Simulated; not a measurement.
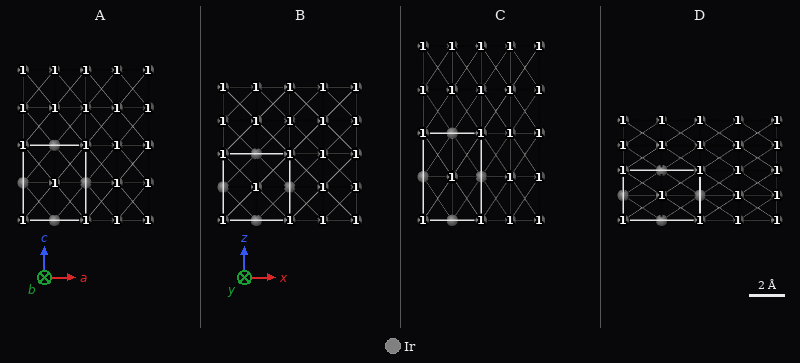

Solid Ir (Fm-3m): the ratio of the cell's length along z to its lengths across, counted as 1 for the reference, is changed at fixed volume (a tetragonal or Bain path), with the atoms kept at their fractional coordinates. x, y and z are the Cartesian axes of the input. Style: ball-and-stick. Shown: the conventional cell (4 times the calculation's cell), repeated 2 × 1 × 2 with one cell outlined, along the b axis. Lengths and directions refer to the drawn axes.

Level of theory: DFT PBE, scalar-relativistic, plane waves, PAW. (plane-wave cutoff 420 eV; k-point mesh 24 × 24 × 24; occupations gaussian; smearing width 0.15 eV; no spin polarisation). Energies (free energies at the smearing named) are counted from the cell as listed in its source, which wasn't relaxed.

**Rank the frames from lowest to highest energy.**

Lowest first: B (the relative ratio 1.00, 0 meV/atom), A (the relative ratio 1.20, 368 meV/atom), D (the relative ratio 0.65, 567 meV/atom), C (the relative ratio 1.50, 1555 meV/atom). Over the whole scan: the lowest computed point lies at the relative ratio 1.00 (0 meV/atom). A local maximum lies at 0.707 (685 meV/atom). The end points stand at 567 meV/atom (0.65) and 1555 meV/atom (1.50). The unrelaxed reference is under a pressure of 9.1 GPa. The distortion takes the space group from Fm-3m to I4/mmm, except for Im-3m at 0.707. At the relative ratio 1.50 the cell of the drawing goes a 3.839 → 3.354 Å, b 3.839 → 3.354 Å, c 3.839 → 5.031 Å.

Run times: 13 of the runs behind this (PBE single point) needed 7.4 to 24 s of wall time each (median 15 s), on one thread of Intel Xeon Platinum 8259CL (Skylake/Cascade Lake). Launch command: `dft run input.yaml --threads 1 --pin off --max-ram 2560MiB --backend cpu --events-out ev --progress --plain --runs-dir out`. The hosts were shared with other jobs. The program was a development build.
